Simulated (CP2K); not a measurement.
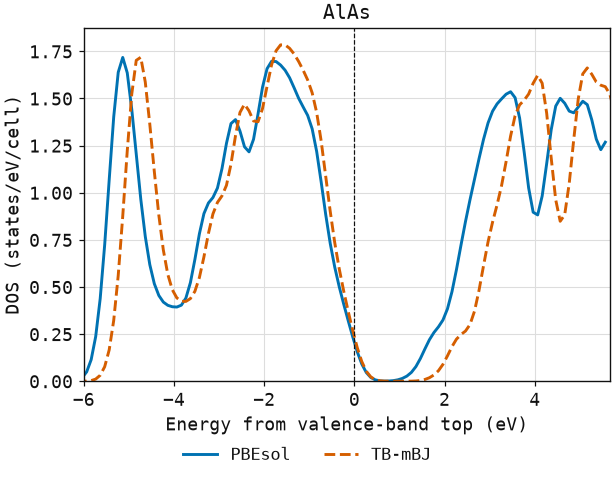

Total densities of states of zincblende AlAs, space group F-43m, 2 atoms in the primitive cell (cubic a = 5.661 Å), by two methods on the same cell. The DOS curves are built from the levels of the k mesh with Gaussians 0.55 eV wide, which also blur the band edges; ripples of that width can come from the mesh. Each is counted from its own valence-band top.

How do the methods compare?

Answer. PBEsol gives a gap of 1.29 eV and TB-mBJ gives a gap of 1.87 eV.

Settings. PBEsol: POTENTIAL_UZH As GTH-PBE-q5, Al GTH-PBE-q3; TZVP-MOLOPT-PBE-GTH basis, no spin polarisation, no spin-orbit coupling, 8×8×8 k mesh, Fermi-Dirac smearing of 0.026 eV (CP2K). TB-mBJ: POTENTIAL_UZH As GTH-PBE-q5, Al GTH-PBE-q3; TZVP-MOLOPT-PBE-GTH basis, no spin polarisation, no spin-orbit coupling, 8×8×8 k mesh, Fermi-Dirac smearing of 0.01 eV (CP2K 2026.2).

Gaps are the smallest over all k points computed. The potentials were made for another functional. The basis of atomic orbitals isn't converged, which shifts gaps and empty levels. Spin-orbit coupling is left out, which matters for As. LDA, GGA and most meta-GGA functionals understate gaps. TB-mBJ: this is a model potential without an energy functional, so only levels have meaning.

Wall time of the runs with 2 atoms in the input: PBEsol band structure, 22 s; TB-mBJ band structure, 80 s. They ran on one thread of Arm Neoverse V2. Launch command: `OMP_NUM_THREADS=1 cp2k.psmp -i alas_bands.inp -o alas_bands.out`. Each time covers all that its run computed. The hosts were shared, so the times are rough.
